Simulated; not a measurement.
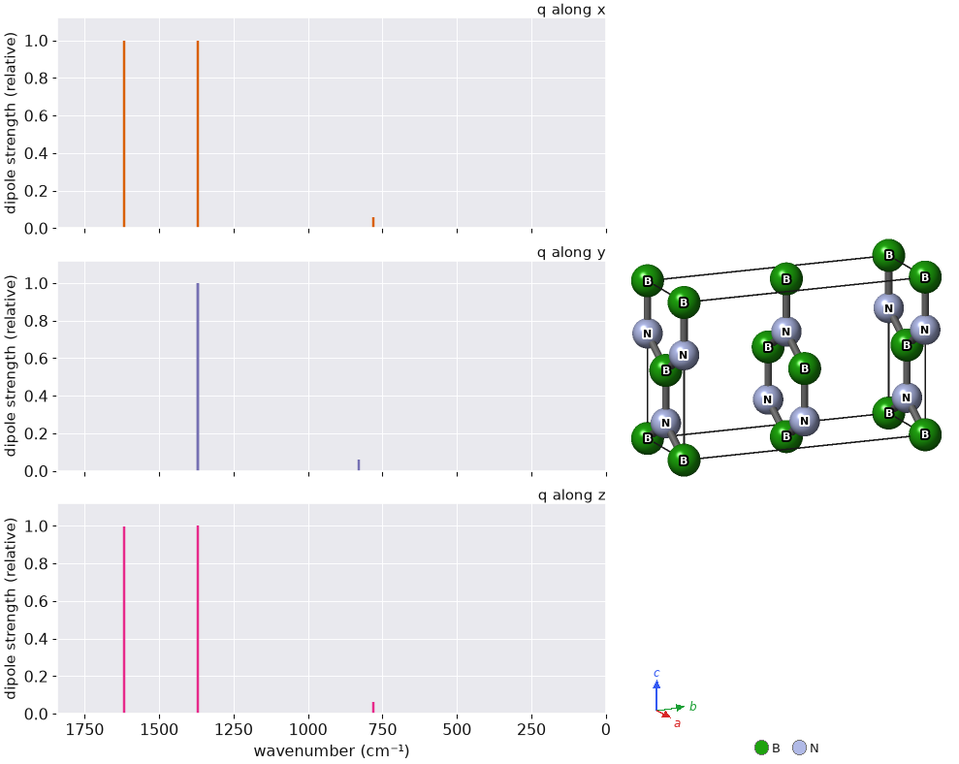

Plotted: polar optical modes, transverse and longitudinal, for each direction of approach to the zone centre for BN, space group Fmm2 (No. 42). Each panel is scaled to its strongest line. The conventional cell is drawn beside the plot.

Structure:
```xyz
2
Lattice="0.0000 3.4779 2.1645 1.2509 0.0000 2.1645 1.2509 3.4779 0.0000" Properties=species:S:1:pos:R:3 pbc="T T T"
B     1.2509    3.4779    0.0003
N     1.2509    3.4779    2.8858
```

Computed with an electronic-structure code: optical phonons of an insulator on the approach to the zone centre along x, y and z with the field of polar modes, imaginary frequencies are negative; plane waves with PAW datasets. Level: r2SCAN, no spin polarisation.

```csv
setting,value
wave cutoff,500 eV
k mesh,12×12×12
occupations,fixed
pressure,0 GPa
```

**Where do the polar lines stronger than 2 % of the strongest lie for each direction?**

Along x the polar lines lie at 780.0, 1370.2, 1617.4 cm⁻¹; along y the polar lines lie at 829.1, 1370.2, 1370.4 cm⁻¹; along z the polar lines lie at 780.0, 1370.4, 1615.9 cm⁻¹.

The computed values:

| at | frequency (cm⁻¹) | dipole strength ((D/Å)²/amu) |
| --- | --- | --- |
| x | 780.0 | 1.7 |
| x | 1370.2 | 27.8 |
| x | 1617.4 | 27.9 |
| y | 829.1 | 1.7 |
| y | 1370.2 | 27.8 |
| y | 1370.4 | 27.9 |
| z | 780.0 | 1.7 |
| z | 1370.4 | 27.9 |
| z | 1615.9 | 27.8 |

Cost: the r2SCAN phonon run behind this needed 3.4 min of wall time on one thread of AMD EPYC 9R45 (Zen 5), with a peak memory of 1.4 GiB. Command: `dft run input.yaml --threads 1 --pin off --max-ram 3072MiB --backend cpu --events-out ev --progress --plain --runs-dir out`. The host was shared, so the time is rough. The program was a development build.
